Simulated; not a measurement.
A series of calculations on SiC and related structures

**1. Relaxation**

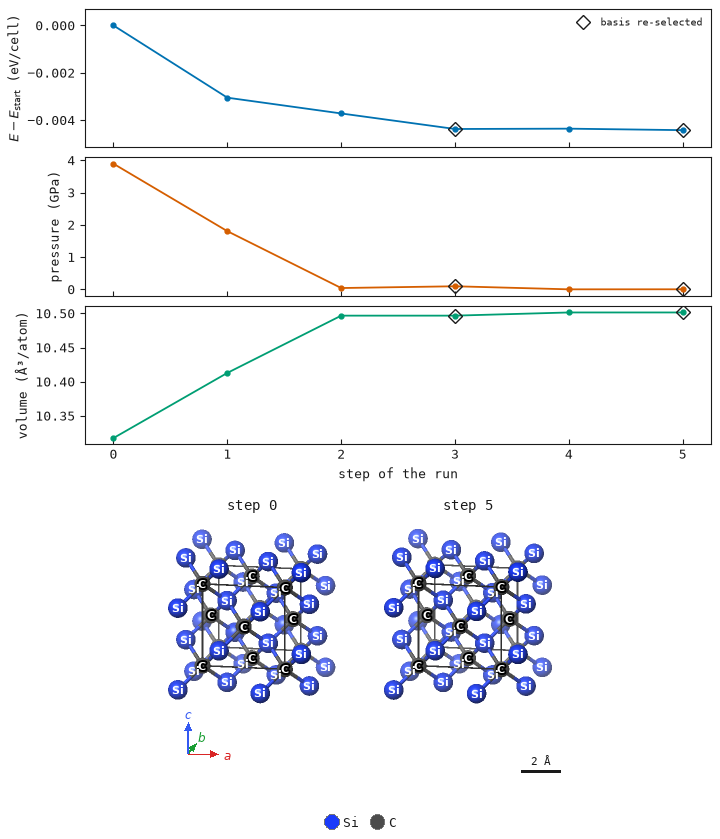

First and last geometry of a relaxation of solid SiC (set up in F-43m), with the history of the run. Style: ball-and-stick. Shown: the conventional cell (4 times the calculation's cell), slightly off an axis. Lengths and directions refer to the drawn axes.

Level of theory: DFT PBE, scalar-relativistic, plane waves, PAW. (plane-wave cutoff 420 eV; k-point mesh 10 × 10 × 10; occupations gaussian; smearing width 0.02 eV; no spin polarisation; cell and atoms relaxed; force threshold 0.005 eV/Å; at most 80 steps)

**What do the curves and the structures tell?**

It converged. The atoms keep their places relative to the cell (all moves are under 0.005 Å). Cell: a = b = c 4.354 → 4.380 Å (+0.6 %). Volume +1.8 %. Among the contacts that change: C–Si 1.885 → 1.896 Å. The space group stays F-43m (No. 216). After 3 accepted moves (5 points after the start) the energy has fallen by 4.4 meV per cell of the calculation. All forces vanish by symmetry, so only the cell relaxes. Pressure: 3.90 GPa at the start and 0.00 GPa at the end. At 2 points the geometry stayed and the basis and grid were re-selected for the new cell (energy shift of 0.7 meV per cell of the calculation at most each time).

```tsv
step	E − E(0), meV/atom	pressure, GPa	volume, Å³/atom	note
0	0.00	3.90	10.317	
1	-1.52	1.81	10.413	
2	-1.86	0.04	10.497	
3	-2.18	0.10	10.497	same geometry, new basis
4	-2.18	0.00	10.501	
5	-2.21	0.00	10.501	same geometry, new basis
```

**2. Relaxation**

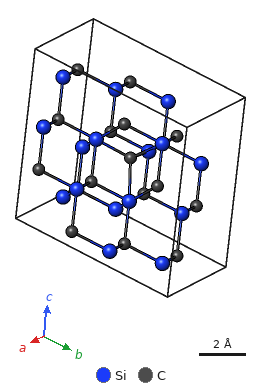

Starting structure of a defect cell of composition Si16C17. The picture is a ball-and-stick view of the cell of the calculation (origin shifted), seen slightly off an axis.

Case: C interstitial, charge +0, atoms relaxed.

Method: DFT PBE, scalar-relativistic, plane waves, PAW.

The input:
```yaml
crystal:
  lattice:
    - [4.3797259441, 4.3797259441, 4.3797259441]
    - [-4.3797259441, 4.3797259441, -4.3797259441]
    - [-4.3797259441, -4.3797259441, 4.3797259441]
  atoms:
    - { symbol: Si, position: [0.25, 0.0, 0.0] }
    - { symbol: Si, position: [0.25, 0.75, 0.25] }
    - { symbol: Si, position: [0.5, 0.75, 0.0] }
    - { symbol: Si, position: [0.25, 0.5, 0.5] }
    - { symbol: Si, position: [0.5, 0.5, 0.25] }
    - { symbol: Si, position: [0.75, 0.5, 0.0] }
    - { symbol: Si, position: [0.25, 0.25, 0.75] }
    - { symbol: Si, position: [0.5, 0.25, 0.5] }
    - { symbol: Si, position: [0.75, 0.25, 0.25] }
    - { symbol: Si, position: [0.0, 0.25, 0.0] }
    - { symbol: Si, position: [0.5, 0.0, 0.75] }
    - { symbol: Si, position: [0.75, 0.0, 0.5] }
    - { symbol: Si, position: [0.0, 0.0, 0.25] }
    - { symbol: Si, position: [0.75, 0.75, 0.75] }
    - { symbol: Si, position: [0.0, 0.75, 0.5] }
    - { symbol: Si, position: [0.0, 0.5, 0.75] }
    - { symbol: C, position: [0.5, 0.25, 0.25] }
    - { symbol: C, position: [0.5, 0.0, 0.5] }
    - { symbol: C, position: [0.75, 0.0, 0.25] }
    - { symbol: C, position: [0.5, 0.75, 0.75] }
    - { symbol: C, position: [0.75, 0.75, 0.5] }
    - { symbol: C, position: [0.0, 0.75, 0.25] }
    - { symbol: C, position: [0.5, 0.5, 0.0] }
    - { symbol: C, position: [0.75, 0.5, 0.75] }
    - { symbol: C, position: [0.0, 0.5, 0.5] }
    - { symbol: C, position: [0.25, 0.5, 0.25] }
    - { symbol: C, position: [0.75, 0.25, 0.0] }
    - { symbol: C, position: [0.0, 0.25, 0.75] }
    - { symbol: C, position: [0.25, 0.25, 0.5] }
    - { symbol: C, position: [0.0, 0.0, 0.0] }
    - { symbol: C, position: [0.25, 0.0, 0.75] }
    - { symbol: C, position: [0.25, 0.75, 0.0] }
    - { symbol: C, position: [0.4716759314, -0.0331584394, -0.0144857876] }
basis:
  ecutwfc: 420
  xc_grid: 2
kpoints:
  mp_grid: { grid: [2, 2, 2], shift: [0.5, 0.5, 0.5] }
hamiltonian:
  xc: pbe
scf:
  occupations: { method: gaussian, width: 0.02 }
output:
  forces: true
  stress: false
  eigenvalues: true
  write_density: true
  write_potential: true
  elf: true
  volumetric_format: npy
relax:
  adjacent_minimum: "off"
  f_tol: 0.02
  max_steps: 60
```

Run as
```bash
dft run input.yaml --threads 4 --pin off --max-ram 8192MiB --backend cpu --events-out ev --progress --plain --runs-dir out
```

Q: Where does the relaxation end?

A: The largest move is that of C33, 1.08 Å roughly along [−2 −3 0]. Largest moves by element: C 1.08 Å, Si 0.48 Å. The cell stays as it was. Near-neighbour distances that change, for instance: Si3–C32 1.896 → 2.846 Å, Si11–C33 1.955 → 2.834 Å, Si9–C33 2.092 → 2.834 Å, C32–C33 1.986 → 1.369 Å. New near contacts form: C32–C33 (1.99 → 1.37 Å). Near contacts open: Si11–C33 (1.95 → 2.83 Å), Si3–C32 (1.90 → 2.85 Å), Si9–C33 (2.09 → 2.83 Å). Among the angles between lasting bonds that change: C23–Si3–C33 174.3° → 116.3°, Si1–C33–Si3 120.0° → 156.9°, C30–Si1–C33 173.5° → 136.6°. Over 11 accepted moves (13 points after the start) the energy falls by 3.687 eV per cell of the calculation. The largest force component goes from 2.8 to 0.0081 eV/Å. The line search rejected the trial steps at points 8, 11 of the run, counted from 0. The run took 79 s on 4 threads of Intel(R) Xeon(R) Platinum 8488C (Sapphire Rapids), on a shared host, peak memory 0.99 GiB.

The end point in the same view:

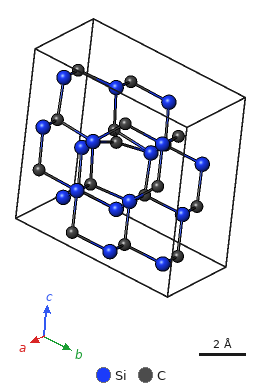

Limits of the set-up: the periodic images lie only 7.6 Å apart, so the values are limited by the cell's size.

**3. Path**

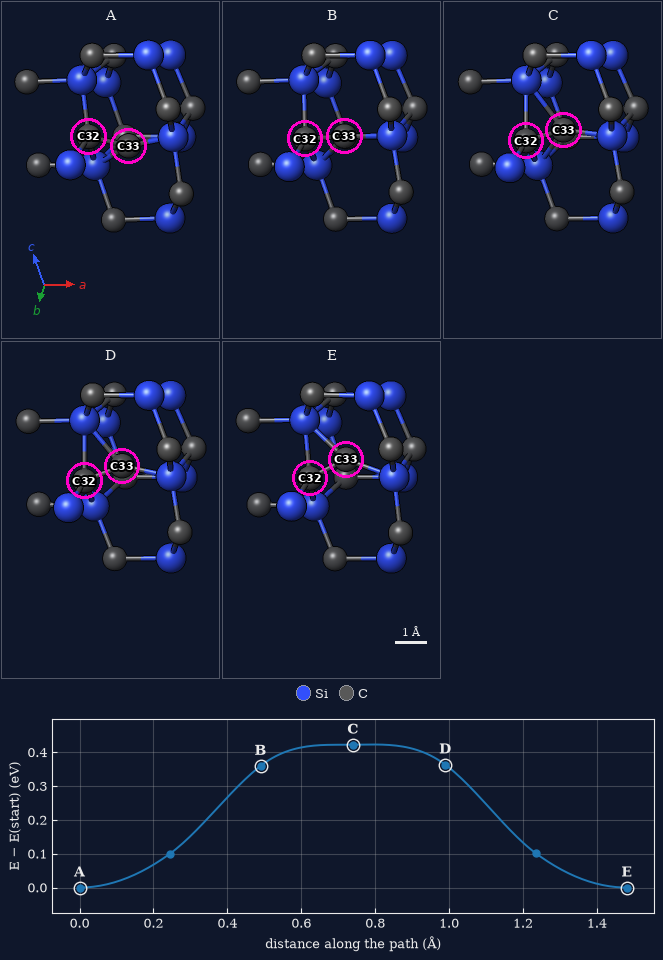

NEB run on a defect cell of composition Si₁₆C₁₇ (33 atoms in the cell). Images are numbered from 0 (start) to 6 (end). Frames A to E are images 0, 2, 3, 4, 6. Style: ball-and-stick. Shown: the atoms within 3.5 Å of the middle of the path, from a free direction. The atoms that move most are ringed. Bonds to atoms that aren't drawn are left out.

Level of theory: DFT PBE, scalar-relativistic, plane waves, PAW. Settings: plane-wave cutoff 420 eV; k-point mesh 2 × 2 × 2; Gaussian smearing 0.02 eV; 5 movable images; climbing image.

### Read off the barrier and say what moves.

A C atom travels furthest, 1.01 Å from end to end, along [0 −1 1], on a path that bends up to 0.28 Å away from the straight line. At the highest image its nearest neighbour (C) is 1.33 Å away, against 1.37 Å at the start, and the surrounding atoms stand up to 0.25 Å off the mean of their end positions. The two ends have the same energy, and the highest point, image 3, lies 0.42 eV above the start. The band converged in 17 iterations. The largest component of the band force went from 3 to 0.05 eV/Å. The climbing image converged on the top of the path. Its curvatures weren't checked.

Limits of the set-up: the k-point mesh may be coarse for a cell with partly filled bands; the periodic images lie only 7.6 Å apart, so the values are limited by the cell's size.
